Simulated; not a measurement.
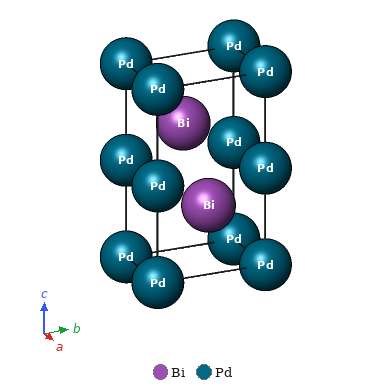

BiPd, nickel arsenide (NiAs) type, space group P6₃/mmc (No. 194), a = 4.230 Å, b = 4.230 Å, c = 5.690 Å, α = 90.00°, β = 90.00°, γ = 120.00°. Spheres-only representation of a periodic structure, projected slightly off an axis. Atoms at the boundary of the conventional unit cell (the box) are drawn once for each face, edge or corner they touch. This one geometry was run with four functionals. The cell is a structure as deposited in the Crystallography Open Database. Other forms of this composition are known.

Alike in all runs: unnamed code; potentials built-in PAW; cutoff 420 eV; k mesh 4 × 4 × 3 on the run's cell of 4 atoms; occupations fermi-dirac, width 0.05 eV; no spin polarisation; no spin-orbit coupling. All runs are metallic.

| level | pressure (GPa) |
| --- | --- |
| PBE0 | 1.5 |
| PBEsol | 0.0 |
| LDA | ? |
| HSE06 | 1.5 |

> Fill in the row of LDA.

Pressure -2.9 GPa. That is the lowest pressure of all.

> Order the levels by the equilibrium volume that these pressures point to, smallest first.

LDA (-2.9 GPa), PBEsol (0.0 GPa), PBE0 and HSE06 (1.5 GPa). A higher pressure at one volume points to a larger equilibrium volume, as long as the bulk moduli are alike; rows a few tenths of a GPa apart can't be told apart.

Notes on single rows: PBE0 and HSE06: the k mesh is coarse (spacing up to 0.43 Å⁻¹), so the values aren't converged, least of all with exact exchange; PBE0, PBEsol, LDA and HSE06: the k mesh is coarse (spacing up to 0.43 Å⁻¹), so the values aren't converged.

Caveat: rows whose functional differs from that of their potentials carry a shift in pressure and volume, which can reorder them; spin-orbit coupling is left out, which matters for Bi, in volumes and forces too.

Time and hardware: 4 timed runs behind this (inputs of 4 atoms) took 3.9 to 35 s of wall time each, on 2 threads of Arm Neoverse V1. Launch command: `dft run input.yaml --threads 2 --pin off --max-ram 5632MiB --backend cpu --events-out ev --progress --plain --runs-dir out`. The hosts were shared with other jobs. The program was a development build.
